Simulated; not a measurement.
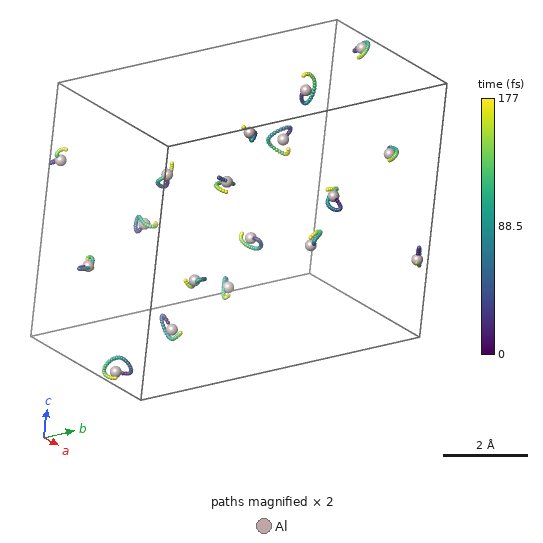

A Born-Oppenheimer molecular dynamics run of an 18-atom cell of Al (set up in P6_3/mmc), 177 fs long. Dots mark each atom's position at evenly spaced times, coloured by time; spheres stand at the starting positions. The excursions are magnified 2 times. Seen slightly off an axis in the simulation cell.

These are results of DFT PBE+D3(BJ), scalar-relativistic, plane waves, PAW, not measurements. Set-up: plane-wave cutoff 420 eV; k-point mesh 3 × 3 × 3; Fermi-Dirac smearing 0.05 eV; volume 1.01 times that of the reference cell; Nosé-Hoover thermostat (NVT); set temperature 450 K; time step 3 fs.

> What do the traces tell about the motion?

In the second half of the run the atoms are, in the root-mean-square, this far from where they began (common drift taken out): Al 0.15 Å. That is small against the typical shortest distance between atoms in the first frame, about 2.8 Å: the atoms vibrate about their sites and the arrangement holds.

Cost: the PBE+D3(BJ) dynamics run behind this (18 atoms in its input) took 75 s of wall time on 4 threads (processor not recorded). Launch command: `dft run input.yaml --threads 4 --pin off --max-ram 5120MiB --backend cpu --events-out ev --progress --plain --runs-dir out`. The program was a development build.
